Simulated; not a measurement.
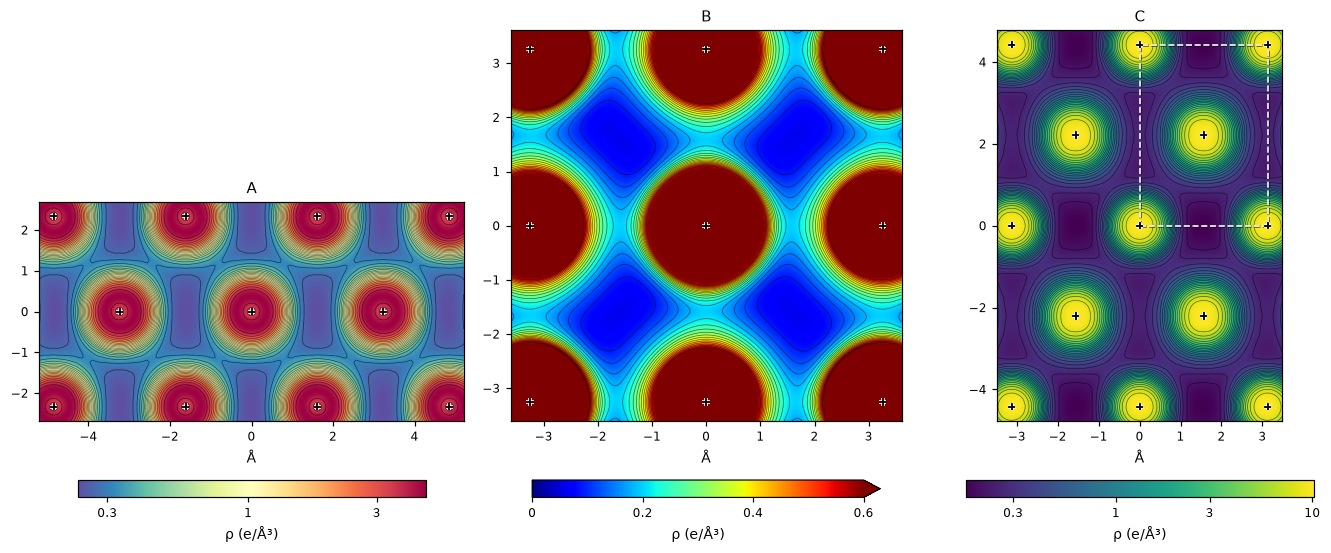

The valence charge density (pseudo) of 3 systems, each on a plane through atoms (crosses mark nuclei in the plane).

The calculation used DFT, PBEsol, PAW with the program's default frozen-core files, scalar-relativistic.

System 1: TiRu, the (011) plane of the conventional cell. Space group Pm-3m; computed pressure about −16 GPa in this cell; computed without spin polarisation.

```
Ti Ru
1.0
     3.12715    0.00000    0.00000
     0.00000    3.12715    0.00000
     0.00000    0.00000    3.12715
Ti Ru
1 1
Direct
  0.50000 0.50000 0.50000
  0.00000 0.00000 0.00000
```

System 2: Ta, the (110) plane of the conventional cell. Space group I4/mmm; changed on purpose from its base cell (zz strain of -2 %, PAW files); computed without spin polarisation.

System 3: LaSb, the (001) plane of the conventional cell. Space group Fm-3m.

Which map belongs to which system?

Panel A is system 2, Ta: the plane holds Ta. Ta–Ta (2.84 Å): the density is about 0.32 e/Å³ at the midpoint. Panel B is system 3, LaSb: the plane holds La and Sb. La–Sb (3.26 Å): the density is about 0.2 e/Å³ at the midpoint. Panel C is system 1, TiRu: the plane holds Ti and Ru. Ti–Ru (2.71 Å): ρ is about 0.32 e/Å³ halfway.

Time and hardware: 3 timed runs behind this took 5.1 to 6.4 s of wall time each, on one thread of Arm Neoverse V1 or Arm Neoverse V2. Launch command: `dft run input.yaml --threads 1 --pin off --max-ram 3072MiB --backend cpu --events-out ev --progress --plain --runs-dir out`. The hosts were shared, and the program was a development build.
